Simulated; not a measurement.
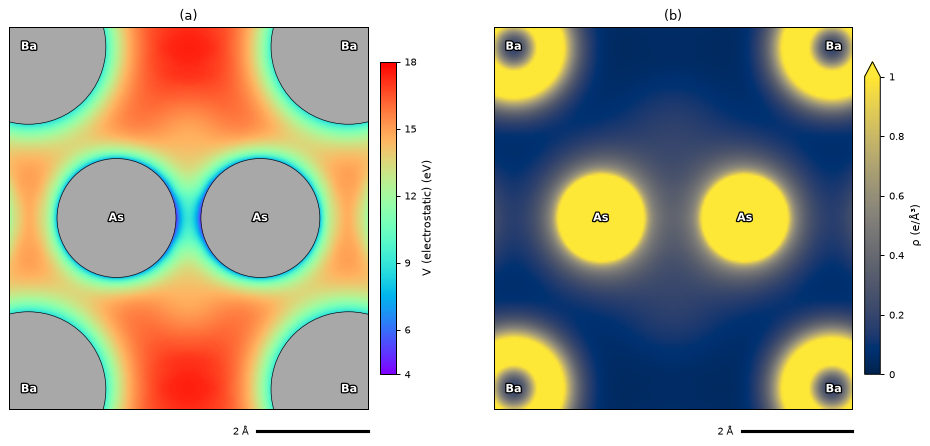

Figure 1: BaAs$_{2}$Pd$_{2}$. (a) electrostatic potential energy of an electron; (b) valence charge density (pseudo) on the (110) plane of the conventional cell. Grey discs cover the atomic cores in the potential map.

Space group P4/mmm; a structure from a database of computed crystals, not necessarily the ambient phase.

All numbers below come from DFT LDA, plane waves, PAW.

Core electrons are frozen (PAW), and the valence fields are smoothed inside the atomic spheres.

Input

```
crystal:
  lattice:
    - [4.376142, 0.0, 0.0]
    - [0.0, 4.376142, 0.0]
    - [0.0, 0.0, 5.785476]
  atoms:
    - { symbol: Ba, position: [0.0, 0.0, 0.0] }
    - { symbol: As, position: [0.5, 0.5, 0.724707] }
    - { symbol: As, position: [0.5, 0.5, 0.275293] }
    - { symbol: Pd, position: [0.5, 0.0, 0.5] }
    - { symbol: Pd, position: [0.0, 0.5, 0.5] }
kpoints:
  mp_grid:
    kspacing: 0.27
hamiltonian:
  xc: lda
scf:
  occupations:
    method: gaussian
    width: 0.1
output:
  write_density: true
  write_potential: true
  volumetric_format: [xsf, npy]
```

Command:

```sh
python analyse_baas2pd2.py
```

Below, planes, directions and counts refer to the conventional cell (a = 4.38 Å, b = 4.38 Å, c = 5.79 Å, α = 90.00°, β = 90.00°, γ = 90.00°).

**What do the fields say about this system?**

- The section cuts through Ba and As sites.
- As–As (2.60 Å): the density is about 0.38 e/Å³ at the midpoint.
- Ba–As (3.48 Å): ρ is about 0.1 e/Å³ halfway.
- Between the atoms the lowest density in this plane is 0.04 e/Å³.
- Outside the cores the potential energy rises away from the atoms and is highest about 2.2 Å from the nearest atoms; its zero is arbitrary.

**Does the calculation give a band gap?**

It is gapless in this calculation (a metal or semimetal).

The run behind this (5 atoms in its input) needed 10 s of wall time on one thread of Arm Neoverse V1. The host was shared, and the program was a development build.
